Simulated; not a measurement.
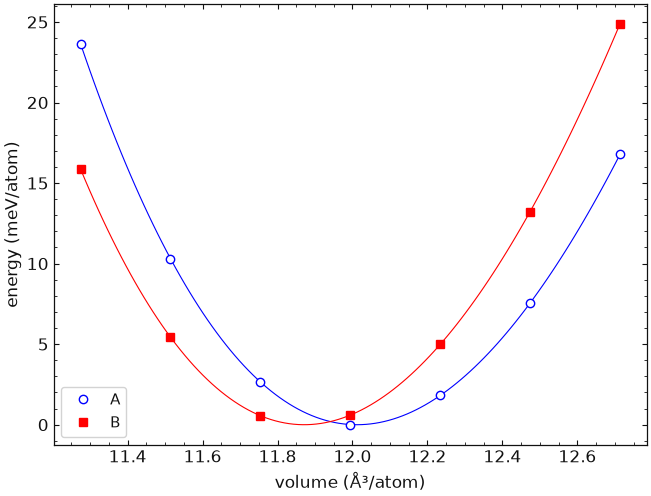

The figure compares two calculations of the energy against volume, each curve from its own zero. The first is for Cu, space group Cmcm (No. 63).

The cell holds 2 atoms.

Calculation: plane-wave DFT, no spin polarisation; energies at scaled volumes of the given cell, shape and fractions fixed, counted from the fit's minimum, third-order Birch-Murnaghan fit. Level: r2SCAN.

k mesh 11×11×11; occupations Fermi–Dirac; smearing width 0.05 eV; potentials built-in PAW; wave cutoff 500 eV; density cutoff 2000 eV.

In the second, the level changes from r2SCAN to PBEsol. The second calculation uses wave cutoff 420.0 eV.

> Which of A and B is the second calculation, and what did the change do?

B. The equilibrium volume falls from 12.01 to 11.87 Å³/atom (−1.2 %) and the bulk modulus rises from 147 to 153 GPa (+4.1 %).

For both, limits of the calculation: the atomic fractions, and in a volume scan the shape, are frozen while scaling, which makes layered, chain and framework solids too stiff.

V0 and the bulk modulus come from third-order Birch–Murnaghan fits.

Cost: 16 timed runs behind this (inputs of 2 atoms) took 4 to 36 s of wall time each (median 4.9 s), on 2 threads of Intel Xeon Platinum 8488C (Sapphire Rapids) or Intel Xeon at 2.7 GHz. The hosts were shared, and the program was a development build.
